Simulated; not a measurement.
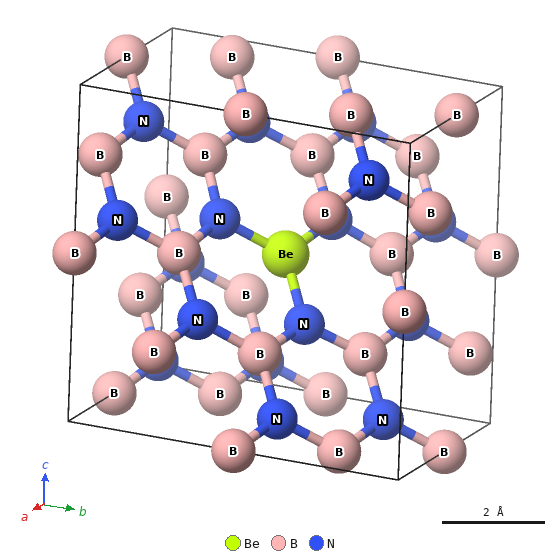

An orthographic ball-and-stick view of the structure, slightly off an axis. One supercell is framed, with atoms on its boundary repeated. The host is BN, in a cell of 32 sites, and the cell is neutral.

Question: Spot the defect.

Answer: Beryllium on a boron site (a substitutional impurity). It is bonded to three N in a trigonal planar arrangement at about 1.5 Å.

Results below were computed with DFT PBE+D3(BJ), scalar-relativistic, plane waves, PAW; the settings were a 420 eV plane-wave basis, a 2×2×2 mesh of k-points, Gaussian smearing of 0.01 eV, collinear spins.

Question: Does the defect leave unpaired spin?

Answer: Yes, a net moment of 1.0 μB per cell in this solution.

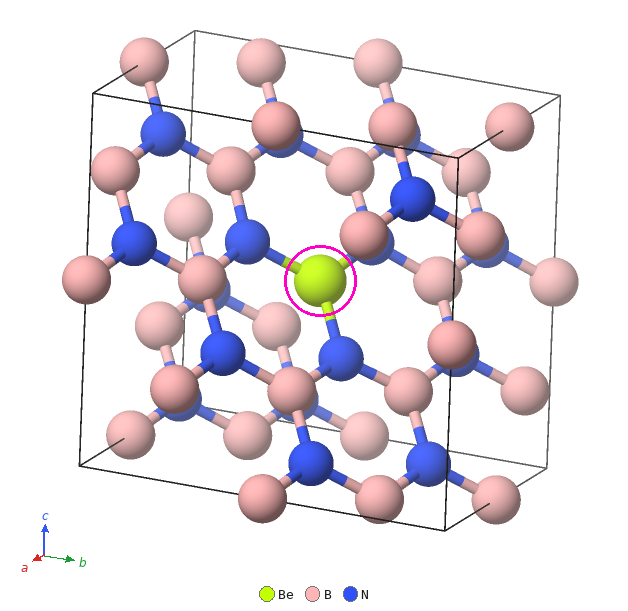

The same cell with a ring at the defect's site.

The atoms were relaxed in the host's cell with DFT PBE+D3(BJ), scalar-relativistic, plane waves, PAW.

Time and hardware: the PBE+D3(BJ) relaxation behind this (32 atoms in its input) needed 16 s on 4 threads of AMD EPYC 9R45 (Zen 5), with a peak memory of 0.94 GiB. The machine was shared with other jobs. The program was a development build.
